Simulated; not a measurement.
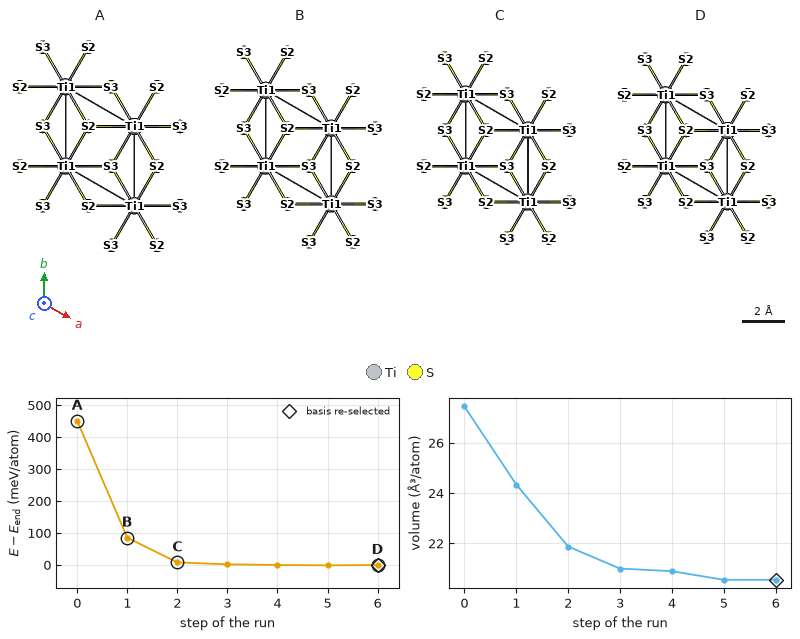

Frames of a relaxation of solid TiS2 (a generated structure, set up in P-3m1) (coarse preliminary run), marked on the history of the run. The picture is a ball-and-stick view of the cell of the calculation, seen along the c axis.

Case: Sn → Ti on all its sites, cell and atoms relaxed.

These are results of DFT r2SCAN, scalar-relativistic, plane waves, PAW, not measurements. Set-up: plane-wave cutoff 500 eV; k-point mesh 6 × 6 × 4; occupations gaussian; smearing width 0.1 eV; no spin polarisation; cell and atoms relaxed; force threshold 0.05 eV/Å; at most 60 steps.

Question: Describe the path.

Answer: Over 5 accepted moves (6 points after the start) the energy falls by 451 meV per atom. The largest force component goes from 2.2 to 0.046 eV/Å. Pressure: −15.66 GPa at the start and 0.06 GPa at the end. At 1 point the geometry stayed and the basis and grid were re-selected for the new cell (energy shift of 0.9 meV per atom at most each time). The largest moves relative to the cell, 0.013 Å, are those of S2 and S3. S2 goes along −c. Ti stays in place. The volume changes by −25.1 %, with a = b 3.818 → 3.433 Å (−10.1 %), c 6.523 → 6.042 Å (−7.4 %). Among the contacts that change: Ti1–S2 2.677 → 2.424 Å. The space group stays P-3m1 (No. 164). Cost: 32 s on 1 thread of Intel(R) Xeon(R) Processor @ 2.70GHz, with other jobs on the host, peak memory 0.59 GiB. From step 0 to 1: S atoms move most (0.19 Å), volume −11.3 %, energy −366 meV per atom. From step 1 to 2: S atoms move most (0.08 Å), volume −10.1 %, energy −77.4 meV per atom. From step 2 to 6: S atoms move most (0.10 Å), volume −6.1 %, energy −8.3 meV per atom.
